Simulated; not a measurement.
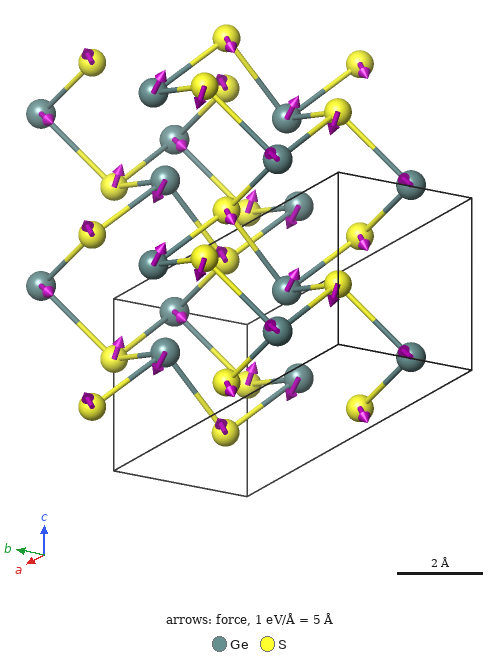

Starting geometry of a crystal of GeS (set up in Pnma) with the computed forces as purple arrows. A ball-and-stick model of the cell of the calculation, repeated 1 × 2 × 2 with one cell outlined, seen from a free direction.

Method: DFT r2SCAN, scalar-relativistic, plane waves, PAW.

The input:
```yaml
crystal:
  lattice:
    - [10.481, 0.0, 0.0]
    - [0.0, 3.646, 0.0]
    - [0.0, 0.0, 4.299]
  atoms:
    - { symbol: Ge, position: [0.1221, 0.25, 0.1277] }
    - { symbol: Ge, position: [0.3779, 0.75, 0.6277] }
    - { symbol: Ge, position: [0.6221, 0.25, 0.3723] }
    - { symbol: Ge, position: [0.8779, 0.75, 0.8723] }
    - { symbol: S, position: [0.8495, 0.25, 0.5023] }
    - { symbol: S, position: [0.6505, 0.75, 0.0023] }
    - { symbol: S, position: [0.3495, 0.25, 0.9977] }
    - { symbol: S, position: [0.1505, 0.75, 0.4977] }
basis:
  ecutwfc: 500
kpoints:
  mp_grid: { grid: [4, 8, 6] }
hamiltonian:
  xc: r2scan
scf:
  occupations: { method: gaussian, width: 0.02 }
output:
  forces: true
  stress: true
  eigenvalues: true
  write_density: true
  write_potential: true
  elf: true
  volumetric_format: npy
relax:
  adjacent_minimum: "off"
  f_tol: 0.005
  max_steps: 80
  cell: { stress_tol: 0.05 }
```

Command:
```bash
dft run input.yaml --threads 2 --pin off --max-ram 5120MiB --backend cpu --events-out ev --progress --plain --runs-dir out
```

> What follows when this structure is relaxed?

It isn't relaxed: the largest force vector, on Ge atoms, is 0.14 eV/Å. The atoms end up moving mostly along the starting forces (cosine between the two patterns 0.99). The largest moves relative to the cell, 0.076 Å, are those of Ge1, Ge2, Ge3 and Ge4. Ge2 goes along [−1 0 1]. By element the largest moves are Ge 0.076 Å, S 0.072 Å. Cell: a 10.481 → 10.835 Å (+3.4 %), b 3.646 → 3.591 Å (−1.5 %), c 4.299 → 4.544 Å (+5.7 %). Volume +7.6 %. Some distances before and after: Ge1–S8 2.438 → 2.421 Å, Ge1–S7 2.448 → 2.439 Å. Among the angles between lasting bonds that change: S7–Ge1–S8 91.7° → 93.8°. The space group stays Pnma (No. 62). Over 4 accepted moves (6 points after the start) the energy falls by 78.3 meV per cell of the calculation. The largest force component goes from 0.11 to 0.0015 eV/Å. The pressure goes from 0.96 to 0.01 GPa. The line search rejected the trial step at point 4 of the run, counted from 0. The SCF was repeated once at an unchanged geometry on a basis and grid sized afresh for the cell, which shifted the energy by 3.2 meV per cell of the calculation at most. The run took 3.9 min on 2 threads of Arm Neoverse V1, on a shared host, peak memory 1.1 GiB.
